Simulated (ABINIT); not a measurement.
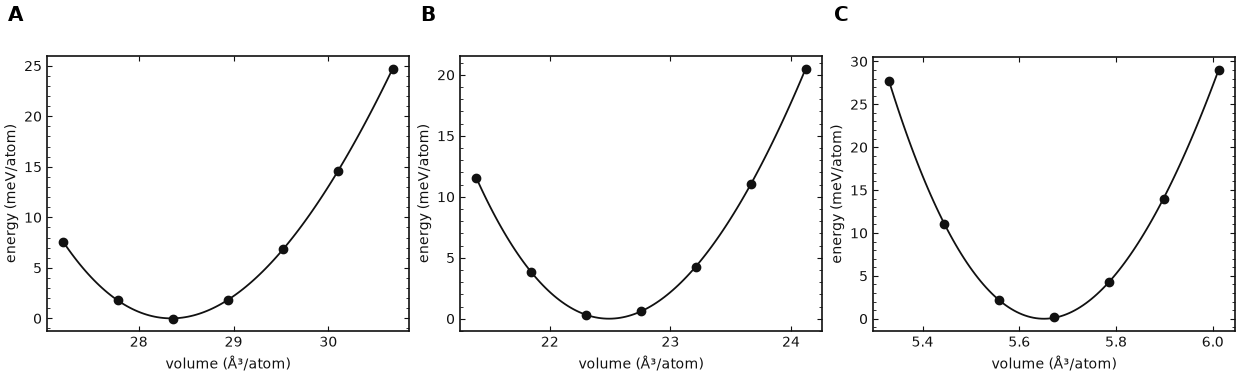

Each panel shows the energy against volume for one of these solids: C, Fd-3m (No. 227); CdSe, F-43m (No. 216); ZnSe, F-43m (No. 216).

How it was computed, with ABINIT 10.8.3: plane-wave DFT, no spin polarisation; energies at scaled volumes of the given cell, shape and fractions fixed, counted from the fit's minimum, third-order Birch-Murnaghan fit. Level: PBE with D2.

> Match the panels to the solids.

A is CdSe (energy from −0.03 meV/atom to 24.71 meV/atom, V0 28.34 Å³/atom, B0 48.6 GPa); B is ZnSe (energy from 0.31 meV/atom to 20.51 meV/atom, V0 22.49 Å³/atom, B0 62.9 GPa); C is C (energy from 0.20 meV/atom to 28.99 meV/atom, V0 5.651 Å³/atom, B0 445 GPa).

For C, limits of the calculation: pressures at fixed basis lie under the slope of the energies.

For CdSe, limits of the calculation: pressures at fixed basis lie under the slope of the energies; the cutoff is too low for a sound stress, which is left out.

For ZnSe, limits of the calculation: pressures at fixed basis lie under the slope of the energies; the cutoff is too low for a sound stress, which is left out.

Cost: 3 timed runs behind this (PBE+D2 equation of state; inputs of 2 atoms) took 31 s to 3.4 min of wall time each, on one thread of Arm Neoverse V1 or Intel Xeon Platinum 8259CL (Skylake/Cascade Lake). Launch command: `abinit run.abi > log 2>&1`. The hosts were shared, so the times are rough.
